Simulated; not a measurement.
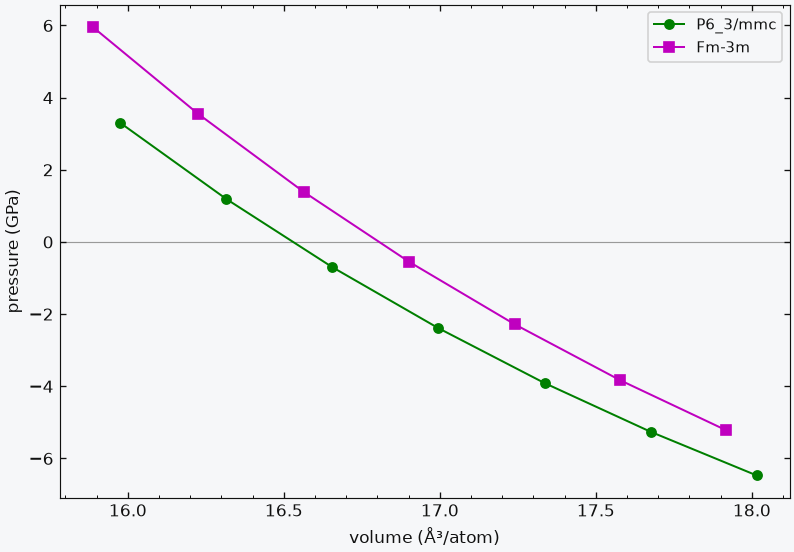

The picture above shows the pressure against volume, with one curve for each structure, for SrO.

How it was computed, with an electronic-structure code: all-electron LAPW DFT, no spin polarisation; energies at scaled volumes of the given cell, shape and fractions fixed, counted from the fit's minimum, third-order Birch-Murnaghan fit. Level: PBEsol.

- occupations: Fermi–Dirac
- smearing width: 0.05 eV
- potentials: all electron LAPW, scalar relativistic

Settings that differ: P6_3/mmc: k mesh 9×9×5; Fm-3m: k mesh 9×9×9.

Order the curves by fitted equilibrium volume, smallest first.

Answer. P6_3/mmc 16.525, Fm-3m 16.802 Å³/atom.

Order the curves by fitted bulk modulus, smallest first.

Answer. P6_3/mmc 90.6, Fm-3m 93.9 GPa.

For P6_3/mmc: what does the pressure do across the range?

Answer. It falls from 3.30 GPa at volume 15.98 Å³/atom to −6.47 GPa at 18.02 Å³/atom, and changes sign near 16.53 Å³/atom.

For Fm-3m: read off the course of the pressure.

Answer. It falls from 5.96 GPa at volume 15.89 Å³/atom to −5.21 GPa at 17.92 Å³/atom, and changes sign near 16.81 Å³/atom.

Note: the atomic fractions, and in a volume scan the shape, are frozen while scaling, which makes layered, chain and framework solids too stiff.

Run times: of two timed runs behind this (PBEsol equation of state; inputs of 2 to 4 atoms), the shorter took 37 s of wall time and the longer 86 s, on 1 to 2 threads of AMD EPYC 7R13 (Zen 3) or Intel Xeon at 2.7 GHz. The hosts were shared, and the program was a development build.
